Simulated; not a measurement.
## Single-point calculation of Mg₅O₆

System: Mg₅O₆ (slab, 11 atoms in the cell).
Method: DFT, r2SCAN, plane waves, PAW, no spin polarisation.

The structure derives from an entry of the Crystallography Open Database.

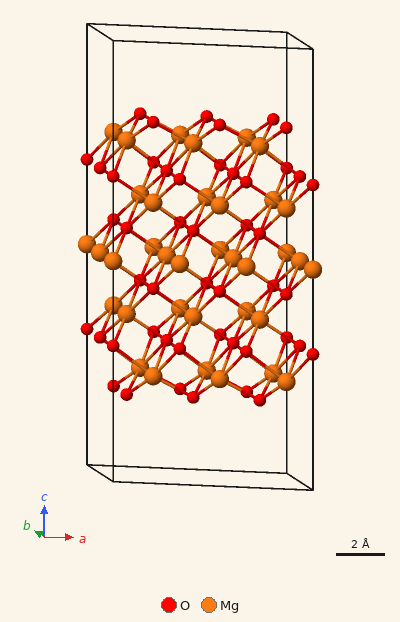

*The structure as given in the input (ball-and-stick view of the 3 × 2 repeat of the cell, with the vacuum cut short, seen slightly off an axis).*

Near neighbours in the crystal (not all of them lie inside the picture): O has 3 Mg at 1.96 Å; Mg has 6 O at 1.96 to 2.17 Å; O has 6 Mg at 2.07 to 2.17 Å.

## Key numbers

- outcome: converged
- electrons treated: 86
- free energy: −13052.9801 eV
- Fermi energy: −1.416 eV
- gap on the k-point mesh: none (metallic)
- largest force (length of the vector): 0.055 eV/Å
- hardware: 1 thread of Intel Xeon Gold (Sapphire Rapids), 64 GiB of memory available, shared host
- wall time: 40 s
- peak memory: 0.73 GiB

## Remarks

Settings noted for this run: kpoints.mp_grid.shift set to [0.5, 0.5, 0.0]; basis.ecutwfc set to 400 eV (from 500). These settings are looser than, or depart from, a standard set-up, so the numbers are not reference values for this system. Warnings of the run: the cutoff is below the recommended one; the k-point mesh lowers the symmetry that the run can use.

## Input
```yaml
crystal:
  lattice:
    - [2.9728306127, 0.0, 0.0]
    - [-1.4864153063, 2.5745468317, 0.0]
    - [0.0, 0.0, 27.1365301546]
  atoms:
    - { symbol: O, position: [0.3333333333, 0.6666666667, 0.2840381271] }
    - { symbol: Mg, position: [0.6666666667, 0.3333333333, 0.3185866772] }
    - { symbol: O, position: [0.0, 0.0, 0.3674989393] }
    - { symbol: Mg, position: [0.3333333333, 0.6666666667, 0.4101163911] }
    - { symbol: O, position: [0.6666666667, 0.3333333333, 0.45553814] }
    - { symbol: Mg, position: [0.0, 0.0, 0.5000030329] }
    - { symbol: O, position: [0.3333333333, 0.6666666667, 0.5444590372] }
    - { symbol: Mg, position: [0.6666666667, 0.3333333333, 0.5898888548] }
    - { symbol: O, position: [0.0, 0.0, 0.6325055718] }
    - { symbol: Mg, position: [0.3333333333, 0.6666666667, 0.6814055571] }
    - { symbol: O, position: [0.6666666667, 0.3333333333, 0.7159596715] }
basis:
  ecutwfc: "400 eV"
kpoints:
  mp_grid: { grid: [9, 9, 1], shift: [0.5, 0.5, 0.0] }
hamiltonian:
  xc: r2scan
scf:
  occupations: { method: gaussian, width: 0.05 }
output:
  forces: true
  eigenvalues: true
efield:
  axis: 3
  dipole_correction: true
  ramp_width: 0.04
```

Run as:
```bash
dft run input.yaml --threads 1 --pin off --max-ram 2560MiB --backend cpu --events-out ev --progress --plain --runs-dir out
```

## The program's output
```
Warning: basis.ecutwfc = 400 eV is below the records' recommended 500 eV, and the density's cutoff is lower with it unless basis.ecutrho_ratio is high enough to keep the records' density cutoff: compare with a run at a higher cutoff
Warning: crystal.symmetry: narrowed to the stabiliser of the k-point mesh — unitary ops 6 → 2; excluded 4 operations that carry a point of the 9×9×1 mesh (shift [0.5, 0.5, 0]) off the mesh (the run samples exactly the mesh kpoints.mp_grid names, as under crystal.symmetry.detect: false, and its converged state has the mesh's symmetry, not the crystal's; ε∞, the Born charges and the force constants of a linear response (`dielectric:` by the response, `phonons.method: dfpt`) are averaged over those of the crystal's operations that the state keeps within a tolerance, where `mesh_tensors`, `unaveraged_element` or `gamma_mean_max_change_ev_ang2` stands beside them; a row that `dielectric.field_direction` solves alone is averaged likewise, with nothing beside; a Γ-centred mesh of equal divisions is mapped onto itself by every operation and keeps the whole group, as does a half-shifted one under kpoints.further_shifts: images)
Engine: dft, x86_64-unknown-linux-gnu
Pseudopotentials: kind: paw
Pseudopotential: O, paw, valence charge 6, recommended cutoff 500 eV (meta_gga), O.paw
Pseudopotential: Mg, paw, valence charge 10, recommended cutoff 500 eV (meta_gga), Mg.paw
Functional definition: r2SCAN
  parameter k0 = 0.174
  parameter k1 = 0.065
  parameter a1 = 4.9479
  exchange = r2scan_x(k0 = k0, k1 = k1, a1 = a1)
  correlation = r2scan_c
Crystal: 11 atoms, lattice volume = 207.695 Å³
Basis set: ecut = 400 eV, 3749 PW (Γ), exchange–correlation on 80×80×720 points (64 copies of the dense FFT grid, shifted against one another)
Bands: 54, of which v1, the nominal top of the filled ones, is band 43 counted from 1 (42 counted from 0)
Symmetry: 2 space group operations
k-points: 25 of 81 (time reversal used)
Non-local potential: O, projectors of the file, l = 0: 2, l = 1: 2, l = 2: 1
Non-local potential: Mg, projectors of the file, l = 0: 3, l = 1: 2, l = 2: 1
PAW form: soft (Blöchl's): semilocal exchange-correlation on the pseudo side does not see the compensation charge
PAW frozen core: O, regenerated for the run's functional (the file was generated under x = pbe(κ = 0.804, μ = 0.2195149727645171), c = pbe(β = 0.06672455060314922))
PAW frozen core: Mg, regenerated for the run's functional (the file was generated under x = pbe(κ = 0.804, μ = 0.2195149727645171), c = pbe(β = 0.06672455060314922))
PAW one-centre angular grid: O, 302 points (default); XC on 160 Gauss nodes
PAW one-centre angular grid: Mg, 302 points (default); XC on 224 Gauss nodes
Initial density: superposition of atomic densities (neutral atoms: chi_scale 0, normalization atom), corrected by the library's trained network
Initial wavefunctions: pseudopotential atomic-orbital guess
Functional: x = r2scan, c = r2scan; τ floored in thin density (d = 2e-4 eV/Å³)
SCF iter   1: F=—  HF=-13052.631561 eV  |F-HF|=—  |Δ(HF+E_count)|=         —  Δρ=1.53e-2  dr2=8.00e-1  dr2_τ=3.24e-1  ethr=1.77e-3  p=-0.000 e·Å  D=-1.87e-5 V/Å  ΔV_dip=0.00 eV  dr2_dipole=5.06e-5  V_vac-E_F(+/−)=9.35/9.35 eV  ⟨swp⟩=11.6  Hψ=7649  notcnv=0  defer=40
efield: sawtooth ramp at fractional position 0.9800 (placed from the atoms, in the widest stretch of the axis that holds none; the zero of the levels goes with the place), width 0.0400; the density the first Hamiltonian is built on has a dipole p = -0.000 e·Å; the dipole correction subtracts the counter field D = -1.87e-5 V/Å, which shifts the + side's vacuum level by +0.00 eV against the − side's; the planar-averaged density in the ramp window peaks in size at 6.0e-6 e/Å³
preconditioner: auto → LDOS  [metal: Δε(μ)=0.005 eV  Ē_g=16.253 eV  σ=0.050 eV  W_gap=0.05  n_scr=20 (ndim 8)  ℏωp=17.5 eV  f_vac=0.486  D(μ)=15.78/eV (n_scr^D=182)  β→1.0]
SCF iter   2: F=—  HF=-13053.005265 eV  |F-HF|=—  |Δ(HF+E_count)|=   3.74e-1  Δρ=1.64e-2  dr2=2.07e-1  dr2_τ=2.08e-2  ethr=9.30e-4  p=-0.000 e·Å  D=-3.69e-5 V/Å  ΔV_dip=0.00 eV  dr2_dipole=6.75e-4  V_vac-E_F(+/−)=9.48/9.48 eV  ⟨swp⟩=3.5  Hψ=2728  notcnv=0  defer=97
SCF iter   3: F=—  HF=-13052.990614 eV  |F-HF|=—  |Δ(HF+E_count)|=   1.47e-2  Δρ=5.93e-3  dr2=1.57e-1  dr2_τ=3.13e-3  ethr=2.41e-4  p=-0.000 e·Å  D=-4.13e-5 V/Å  ΔV_dip=0.00 eV  dr2_dipole=8.12e-5  V_vac-E_F(+/−)=9.56/9.56 eV  ⟨swp⟩=2.4  Hψ=1480  notcnv=0  defer=97
SCF iter   4: F=—  HF=-13052.988219 eV  |F-HF|=—  |Δ(HF+E_count)|=   2.40e-3  Δρ=4.57e-3  dr2=1.08e-1  dr2_τ=9.55e-4  ethr=1.83e-4  p=-0.000 e·Å  D=-3.12e-5 V/Å  ΔV_dip=0.00 eV  dr2_dipole=1.04e-4  V_vac-E_F(+/−)=9.58/9.58 eV  ⟨swp⟩=2.4  Hψ=1406  notcnv=0  defer=97
SCF iter   5: F=—  HF=-13052.982271 eV  |F-HF|=—  |Δ(HF+E_count)|=   5.95e-3  Δρ=3.18e-3  dr2=4.70e-2  dr2_τ=5.46e-4  ethr=1.25e-4  p=-0.000 e·Å  D=-2.77e-5 V/Å  ΔV_dip=0.00 eV  dr2_dipole=2.18e-5  V_vac-E_F(+/−)=9.64/9.64 eV  ⟨swp⟩=2.1  Hψ=1618  notcnv=0  defer=97
SCF iter   6: F=—  HF=-13052.980007 eV  |F-HF|=—  |Δ(HF+E_count)|=   2.26e-3  Δρ=1.69e-3  dr2=1.41e-2  dr2_τ=1.88e-4  ethr=5.47e-5  p=-0.000 e·Å  D=-1.63e-5 V/Å  ΔV_dip=0.00 eV  dr2_dipole=1.03e-3  V_vac-E_F(+/−)=9.68/9.68 eV  ⟨swp⟩=2.4  Hψ=1752  notcnv=0  defer=92
SCF iter   7: F=—  HF=-13052.979869 eV  |F-HF|=—  |Δ(HF+E_count)|=   1.38e-4  Δρ=9.59e-4  dr2=4.78e-3  dr2_τ=7.45e-5  ethr=1.64e-5  p=-0.000 e·Å  D=-2.49e-5 V/Å  ΔV_dip=0.00 eV  dr2_dipole=3.88e-4  V_vac-E_F(+/−)=9.70/9.70 eV  ⟨swp⟩=2.1  Hψ=1677  notcnv=0  defer=97
SCF iter   8: F=—  HF=-13052.980019 eV  |F-HF|=—  |Δ(HF+E_count)|=   1.50e-4  Δρ=5.09e-4  dr2=9.80e-4  dr2_τ=2.67e-5  ethr=5.56e-6  p=-0.000 e·Å  D=-1.64e-5 V/Å  ΔV_dip=0.00 eV  dr2_dipole=3.45e-8  V_vac-E_F(+/−)=9.71/9.71 eV  ⟨swp⟩=1.8  Hψ=1456  notcnv=0  defer=97
SCF iter   9: F=—  HF=-13052.980010 eV  |F-HF|=—  |Δ(HF+E_count)|=   9.44e-6  Δρ=2.24e-4  dr2=1.45e-4  dr2_τ=3.41e-6  ethr=1.14e-6  p=-0.000 e·Å  D=-2.74e-5 V/Å  ΔV_dip=0.00 eV  dr2_dipole=1.77e-6  V_vac-E_F(+/−)=9.72/9.72 eV  ⟨swp⟩=2.0  Hψ=1557  notcnv=0  defer=97
SCF iter  10: F=—  HF=-13052.979999 eV  |F-HF|=—  |Δ(HF+E_count)|=   1.04e-5  Δρ=1.49e-4  dr2=5.95e-5  dr2_τ=1.70e-6  ethr=1.68e-7  p=-0.000 e·Å  D=-2.40e-5 V/Å  ΔV_dip=0.00 eV  dr2_dipole=2.09e-6  V_vac-E_F(+/−)=9.71/9.71 eV  ⟨swp⟩=2.0  Hψ=1474  notcnv=0  defer=97
SCF iter  11: F=—  HF=-13052.980053 eV  |F-HF|=—  |Δ(HF+E_count)|=   5.37e-5  Δρ=7.97e-5  dr2=2.19e-5  dr2_τ=9.02e-7  ethr=6.92e-8  p=-0.000 e·Å  D=-2.52e-5 V/Å  ΔV_dip=0.00 eV  dr2_dipole=9.40e-6  V_vac-E_F(+/−)=9.71/9.71 eV  ⟨swp⟩=2.0  Hψ=1715  notcnv=0  defer=97
SCF iter  12: F=—  HF=-13052.980056 eV  |F-HF|=—  |Δ(HF+E_count)|=   3.09e-6  Δρ=5.19e-5  dr2=1.08e-5  dr2_τ=1.99e-7  ethr=2.54e-8  p=-0.000 e·Å  D=-2.24e-5 V/Å  ΔV_dip=0.00 eV  dr2_dipole=3.88e-6  V_vac-E_F(+/−)=9.71/9.71 eV  ⟨swp⟩=1.6  Hψ=1443  notcnv=0  defer=97
SCF iter  13: F=—  HF=-13052.980056 eV  |F-HF|=—  |Δ(HF+E_count)|=   2.02e-7  Δρ=2.05e-5  dr2=4.01e-6  dr2_τ=5.57e-8  ethr=1.25e-8  p=-0.000 e·Å  D=-2.14e-5 V/Å  ΔV_dip=0.00 eV  dr2_dipole=2.19e-6  V_vac-E_F(+/−)=9.71/9.71 eV  ⟨swp⟩=1.4  Hψ=1346  notcnv=0  defer=97
SCF iter  14: F=—  HF=-13052.980056 eV  |F-HF|=—  |Δ(HF+E_count)|=   3.82e-7  Δρ=2.01e-5  dr2=1.54e-6  dr2_τ=2.26e-8  ethr=4.67e-9  p=-0.000 e·Å  D=-2.04e-5 V/Å  ΔV_dip=0.00 eV  dr2_dipole=3.36e-9  V_vac-E_F(+/−)=9.71/9.71 eV  ⟨swp⟩=1.8  Hψ=1495  notcnv=0  defer=97
SCF iter  15: F=—  HF=-13052.980056 eV  |F-HF|=—  |Δ(HF+E_count)|=   2.04e-7  Δρ=8.42e-6  dr2=9.30e-7  dr2_τ=7.63e-9  ethr=1.79e-9  p=-0.000 e·Å  D=-1.96e-5 V/Å  ΔV_dip=0.00 eV  dr2_dipole=4.49e-7  V_vac-E_F(+/−)=9.71/9.71 eV  ⟨swp⟩=1.7  Hψ=1370  notcnv=0  defer=97
SCF iter  16: F=—  HF=-13052.980056 eV  |F-HF|=—  |Δ(HF+E_count)|=   9.21e-8  Δρ=5.45e-6  dr2=1.30e-7  dr2_τ=2.04e-9  ethr=1.08e-9  p=-0.000 e·Å  D=-1.93e-5 V/Å  ΔV_dip=0.00 eV  dr2_dipole=3.40e-9  V_vac-E_F(+/−)=9.71/9.71 eV  ⟨swp⟩=1.2  Hψ=1306  notcnv=0  defer=97
iter 17 met the thresholds in force, and the SCF goes on: an eigenvalue changes by 23.79 meV, over its tolerance of 10.00 meV (output.eigenvalues, Limitations)
SCF iter  17: F=-13052.980056 eV  HF=-13052.980056 eV  |F-HF|=1.04e-8  |Δ(HF+E_count)|=   6.77e-8  Δρ=2.71e-6  dr2=5.53e-8  dr2_τ=6.79e-10  ethr=1.16e-10  p=-0.000 e·Å  D=-1.95e-5 V/Å  ΔV_dip=0.00 eV  dr2_dipole=2.18e-8  V_vac-E_F(+/−)=9.71/9.71 eV  ⟨swp⟩=17.8  Hψ=6625  notcnv=0
iter 18 met the thresholds in force, and the SCF goes on: an eigenvalue changes by 16.68 meV, over its tolerance of 10.00 meV (output.eigenvalues, Limitations)
SCF iter  18: F=-13052.980056 eV  HF=-13052.980056 eV  |F-HF|=2.26e-8  |Δ(HF+E_count)|=   5.00e-8  Δρ=1.05e-6  dr2=9.08e-9  dr2_τ=1.22e-10  ethr=6.44e-11  p=-0.000 e·Å  D=-1.98e-5 V/Å  ΔV_dip=0.00 eV  dr2_dipole=2.56e-9  V_vac-E_F(+/−)=9.71/9.71 eV  ⟨swp⟩=6.2  Hψ=4499  notcnv=0
Mixer restart at iter 18: flushing history
SCF iter  19: F=-13052.972369 eV  HF=-13052.980063 eV  |F-HF|=7.69e-3  |Δ(HF+E_count)|=   6.92e-6  Δρ=4.24e-4  dr2=4.40e-3  dr2_τ=2.64e-5  ethr=1.06e-11  p=-0.000 e·Å  D=-8.66e-5 V/Å  ΔV_dip=0.00 eV  dr2_dipole=3.34e-3  V_vac-E_F(+/−)=9.71/9.71 eV  ⟨swp⟩=3.0  Hψ=2427  notcnv=0  κ⁻¹=1.0e0(r=1)
SCF iter  20: F=-13052.980054 eV  HF=-13052.980057 eV  |F-HF|=2.42e-6  |Δ(HF+E_count)|=   6.81e-6  Δρ=1.67e-5  dr2=2.07e-6  dr2_τ=3.28e-8  ethr=1.06e-11  p=-0.000 e·Å  D=-1.83e-5 V/Å  ΔV_dip=0.00 eV  dr2_dipole=4.20e-7  V_vac-E_F(+/−)=9.71/9.71 eV  ⟨swp⟩=2.5  Hψ=2231  notcnv=0  κ⁻¹=5.6e-5(r=2)
SCF iter  21: F=-13052.980056 eV  HF=-13052.980057 eV  |F-HF|=2.48e-8  |Δ(HF+E_count)|=   7.87e-8  Δρ=9.46e-7  dr2=1.54e-8  dr2_τ=1.32e-10  ethr=1.06e-11  p=-0.000 e·Å  D=-1.95e-5 V/Å  ΔV_dip=0.00 eV  dr2_dipole=9.55e-9  V_vac-E_F(+/−)=9.71/9.71 eV  ⟨swp⟩=7.8  Hψ=5571  notcnv=0
SCF 1 converged in 21 iterations: F = -13052.980056 eV  dr2 = 1.54e-8
  greatest PAW one-centre occupation: 1.000 electrons in one spin orbital (limit 2), on the Mg atom at site 9 (counted from 0), in its partial waves of l = 0
SCF converged after 21 iterations
an eigenvalue changed by more than its tolerance at an iteration that met the thresholds in force, so the SCF went on 2 times, its first undamped step at iteration 18: the last check found none over its tolerance
Free energy (F): -13052.980056 eV
Harris-Foulkes:  -13052.980057 eV  (|F-HF|=2.48e-8)
Internal energy: -13052.954872 eV  (E = F + TS)
E sigma→0 (E₀):  -13052.967464 eV
Entropy (-TS):   -0.025184 eV (-2.289 meV/atom)
Fermi energy:    -1.416298 eV
Dipole field:    D = 0.000110 V/Å  (p = 0.000126 e·Å, saw-weighted, corrected)
Work function:   Φ+ = 9.7109 eV   Φ− = 9.7138 eV
Levels:          The Fermi level and band energies are counted from a zero that moves with the ramp; work functions are not
--- Per-component energies (eV) ---
  E_band       = -2336.140406
  E_kinetic    = 1453.228613
  E_local      = -116706.122255  (includes V_loc(G=0)·N_el)
  E_nonlocal   = 761.052255
  E_hartree    = 56687.929855
  E_xc         = -585.237296
  E_vxc        = -846.052762  (∫ρ·V_xc dr)
  E_paw        = -2437.006902  (= ΣΔE_a)
  E_vpaw       = -430.108645  (= ΣTr[D̂ρ^β])
  E_aug_tail   = 0.014753  (compensation charges beyond the density's cutoff)
  E_vtau       = 55.988570  (kinetic-family band-sum trace: ∫τ·v_τ [+ j·A + Jᵃ·Aᵃ] dr)
  E_efield     = 0.000000  (sawtooth field / dipole correction)
  E_vefield    = -0.000000  (∫n·V_field dr)
  E_ewald      = 47773.508792
  E_core_change = -0.322686  (= ΣΔE_core)
  E_smearing   = -0.025184  (= −TS)
  E_closure    = -0.000000  (closes the sum)
  Σ components = -13052.980056   (vs F -13052.980056, Δ=0.00e0)
--- Forces (eV/Å), atoms counted from 1 ---
  atom   1  O     -0.00775056     0.00447479     0.05416737
  atom   2  Mg     0.00898413    -0.00518699    -0.03784912
  atom   3  O     -0.00210060     0.00121278    -0.02202674
  atom   4  Mg     0.00109716    -0.00063345     0.01145325
  atom   5  O     -0.00021679     0.00012517    -0.01206211
  atom   6  Mg    -0.00000011     0.00000006    -0.00122829
  atom   7  O      0.00021596    -0.00012469     0.01449644
  atom   8  Mg    -0.00109260     0.00063081    -0.01301749
  atom   9  O      0.00210258    -0.00121393     0.01969578
  atom  10  Mg    -0.00896572     0.00517636     0.04024918
  atom  11  O      0.00772652    -0.00446091    -0.05388485
  max |Σ_I F_I| component: 6.59e-6 eV/Å
--- Band table (eV; the first three rows and the last of 25) ---
  k-point 0: bands = ["-76.6659", "-76.5389", "-76.5376", "-75.6989", "-75.6985", "-41.7988", "-41.7600", "-41.7554", "-41.6647", "-41.6586", "-41.6335", "-41.6322", "-41.6292", "-41.6279", "-40.8214", "-40.8211", "-40.7968", "-40.7965", "-40.7925", "-40.7922", "-19.8444", "-19.5495", "-19.1843", "-18.8544", "-18.1140", "-18.1012", "-5.9310", "-5.0881", "-4.0714", "-3.0736", "-2.7063", "-2.5040", "-2.4138", "-2.4018", "-2.2697", "-2.1033", "-2.0270", "-1.9092", "-1.6039", "-1.5789", "-1.3322", "-1.2441", "-1.1949", "-1.1936", "5.0704", "6.2087", "7.1486", "7.5432", "8.2965", "8.3828", "8.9686", "9.6351", "10.2900", "11.1632"]
  k-point 1: bands = ["-76.6644", "-76.5375", "-76.5362", "-75.6973", "-75.6970", "-41.7941", "-41.7771", "-41.7595", "-41.6605", "-41.6571", "-41.6499", "-41.6480", "-41.6332", "-41.6319", "-40.8198", "-40.8195", "-40.8135", "-40.8132", "-40.7969", "-40.7966", "-19.5776", "-19.3117", "-18.9929", "-18.7252", "-18.0019", "-17.9951", "-5.6042", "-4.9975", "-4.3562", "-3.7839", "-3.4821", "-3.4086", "-2.9064", "-2.6610", "-2.4915", "-2.4258", "-2.2397", "-2.1740", "-2.0372", "-2.0129", "-1.3956", "-1.3657", "-1.3374", "-1.3243", "6.2027", "7.2155", "8.1382", "8.6102", "9.0205", "9.1209", "9.7135", "10.4038", "10.8909", "11.3648"]
  k-point 2: bands = ["-76.6625", "-76.5356", "-76.5343", "-75.6953", "-75.6950", "-41.7992", "-41.7880", "-41.7649", "-41.6720", "-41.6700", "-41.6553", "-41.6527", "-41.6385", "-41.6371", "-40.8407", "-40.8404", "-40.8122", "-40.8119", "-40.8025", "-40.8022", "-19.1879", "-18.9740", "-18.7339", "-18.5674", "-17.8527", "-17.8511", "-5.3358", "-5.2964", "-4.9191", "-4.6875", "-4.4263", "-3.9038", "-3.3477", "-2.9743", "-2.8890", "-2.7179", "-2.5065", "-2.4512", "-2.3424", "-2.3022", "-1.5247", "-1.5229", "-1.4651", "-1.4340", "7.3349", "8.2622", "9.1410", "9.4674", "10.0067", "10.1848", "10.3514", "10.9101", "11.1986", "11.4121"]
  k-point 24: bands = ["-76.6608", "-76.5339", "-76.5325", "-75.6934", "-75.6931", "-41.8207", "-41.7828", "-41.7687", "-41.6934", "-41.6901", "-41.6517", "-41.6492", "-41.6422", "-41.6409", "-40.8651", "-40.8648", "-40.8078", "-40.8075", "-40.8062", "-40.8059", "-18.7032", "-18.6146", "-18.5006", "-18.4808", "-17.7110", "-17.7109", "-6.2192", "-5.7736", "-5.6667", "-5.4343", "-4.3653", "-4.2322", "-3.4333", "-3.1535", "-3.0880", "-2.8687", "-2.6791", "-2.6303", "-2.5678", "-2.4934", "-1.6211", "-1.6201", "-1.5750", "-1.5448", "7.7457", "8.7320", "8.9744", "9.4156", "9.8983", "10.8188", "11.5769", "11.6270", "11.7915", "12.5139"]
```
